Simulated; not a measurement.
# TaGe2: what the electrons do

Space group P6_222; the calculation finds a residual pressure of about −4 GPa at this fixed cell.

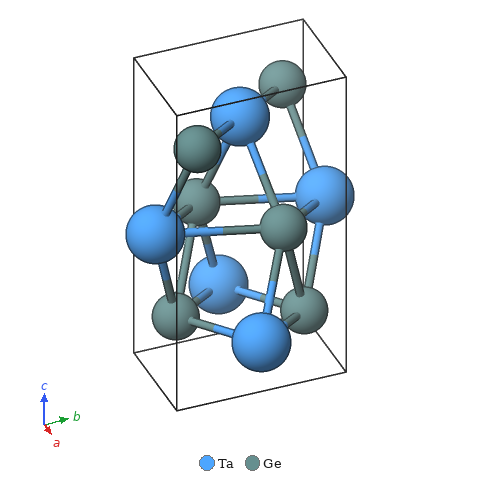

The conventional cell.

The calculation's input:

```
crystal:
  lattice:
    - [4.938, 0.0, 0.0]
    - [-2.469, 4.2764334439, 0.0]
    - [0.0, 0.0, 6.73]
  atoms:
    - { symbol: Ta, position: [0.5, 0.0, 0.5] }
    - { symbol: Ta, position: [0.5, 0.5, 0.8333333333] }
    - { symbol: Ta, position: [0.0, 0.5, 0.1666666667] }
    - { symbol: Ge, position: [0.164, 0.328, 0.5] }
    - { symbol: Ge, position: [0.836, 0.164, 0.8333333333] }
    - { symbol: Ge, position: [0.672, 0.836, 0.1666666667] }
    - { symbol: Ge, position: [0.836, 0.672, 0.5] }
    - { symbol: Ge, position: [0.164, 0.836, 0.8333333333] }
    - { symbol: Ge, position: [0.328, 0.164, 0.1666666667] }
basis:
  ecutwfc: 420
  fft_grid_basis: typed
kpoints:
  mp_grid: { grid: [9, 9, 6] }
hamiltonian:
  xc: lda
  pseudopotentials: { kind: paw }
scf:
  occupations: { method: gaussian, width: 0.05 }
output:
  forces: true
  stress: true
  eigenvalues: true
  bader: true
  write_density: true
  volumetric_format: npy
  elf: true
```

Run with:

```sh
dft run input.yaml --threads 2 --pin off --max-ram 4096MiB --backend cpu --events-out ev --progress --plain --runs-dir out
```

The picture shows the conventional cell (a = 4.94 Å, b = 4.94 Å, c = 6.73 Å, α = 90.00°, β = 90.00°, γ = 120.00°).

All numbers below come from DFT LDA, scalar-relativistic, plane waves, PAW.

Core electrons are frozen (PAW), so the maps are meaningful between the atoms, not at the nuclei.

## 1. Bonding charge

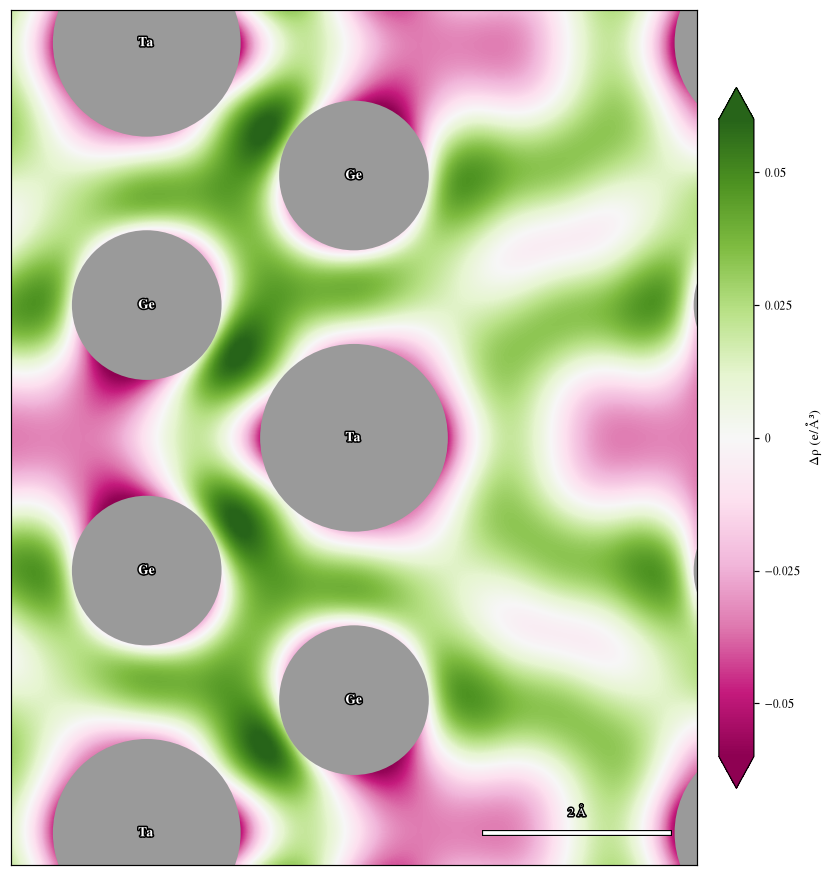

*Density of the crystal less the sum of free-atom densities: a map on the (110) plane of the conventional cell, with grey discs over the atomic cores. Cores are masked to 1.0 Å (Ta) and 0.8 Å (Ge).*

Read the map: where is density gained and where lost?

Answer. Ge–Ge (2.65 Å): Δρ is +0.04 e/Å³ at the midpoint.
- Ge–Ta (2.66 Å): Δρ is +0.05 e/Å³ at the midpoint.
- Ta–Ta (3.34 Å): Δρ is +0.013 e/Å³ at the midpoint (this contact isn't in the plane drawn).
- Over the whole cell, outside the masked cores, the largest gain, 0.06 e/Å³, lies 1.1 Å from a germanium nucleus and 1.5 Å from a tantalum one, and the largest loss lies at the edge of the masked core of Ge.
- In all about 0.18 e an atom is rearranged against the free atoms.
- Bader charges: Ta +0.84 and Ge −0.42 e. Among metals such charges hang on how the charge between the atoms is shared out.

## 2. States by energy

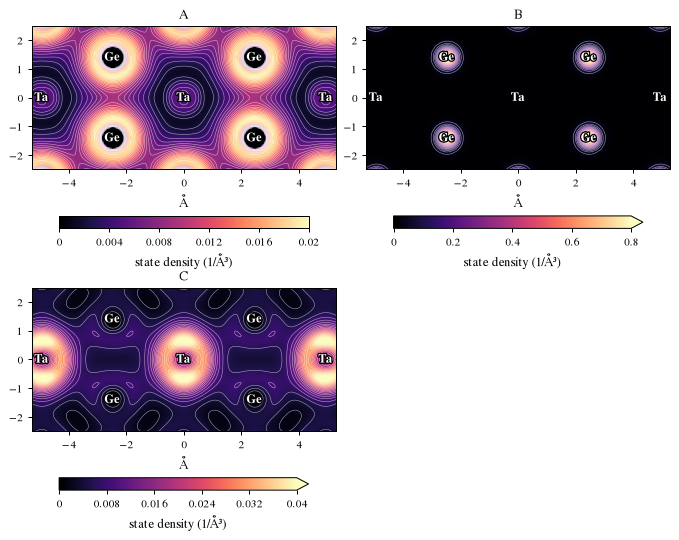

TaGe2: densities of the states in three energy windows, on the (001) plane of the conventional cell.

Match the panels to the energy ranges (zero at the Fermi level): −24.94 to −24.60 eV, −13.8 to −9.2 eV and 0.0 to +1.2 eV.

Answer. Panel A: −13.8 to −9.2 eV, the lower third of the occupied valence band, mainly Ge 4s (55 %), Ge 4p (25 %) and Ta 5d (10 %).
Panel B: −24.94 to −24.60 eV, a separate group of bands (semicore or deep states), mainly Ge 3d (over 95 %).
Panel C: 0.0 to +1.2 eV, the empty states just over the Fermi level, mainly Ta 5d (65 %), Ge 4p (25 %) and Ge 4s (10 %).
The characters are Löwdin shares on a minimal set of atomic orbitals. At the bottom of an sp band the diffuse p orbitals of such a set take a share of s-like charge between the atoms, so the p share there is overstated.

## 3. Moving an atom

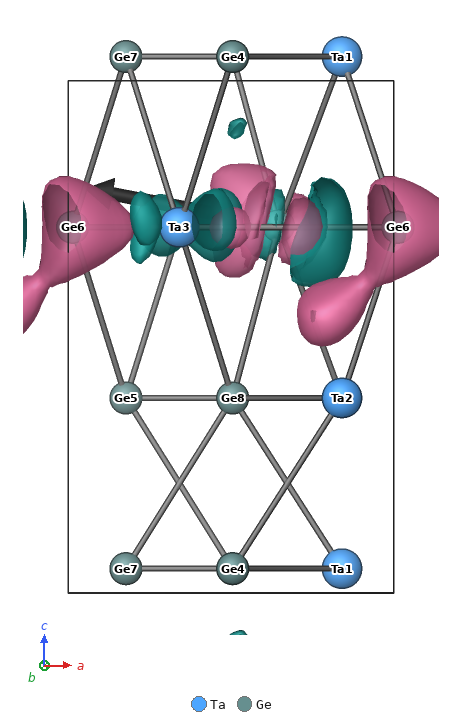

Ge9 was moved by 0.10 Å roughly along [−2 −1 0] in the axes of the cell drawn (arrow, not to scale). Change of the density less the rigid motion of the neutral atom's own density: teal surfaces at +0.005 and pink ones at −0.005 e/Å³, in the cell of the calculation (origin moved) seen along the b axis.

Describe the electronic response.

Answer. About 0.07 e is rearranged in the cell. Outside the cores the largest gain lies at the edge of the masked core of Ge, and the largest loss, 0.012 e/Å³, lies 1.3 Å from a tantalum nucleus and 1.7 Å from a germanium one.

What restoring force does the calculation give for this move?

Answer. The force on it changes by 0.68 eV/Å along the move, against it: a stiffness of about 6.8 eV/Å² for this sublattice shift.

Run times: 2.2 min (base cell), 66 s (state densities) and 5.1 min (moved atom), on 2 threads of Arm Neoverse N1 (shared host).
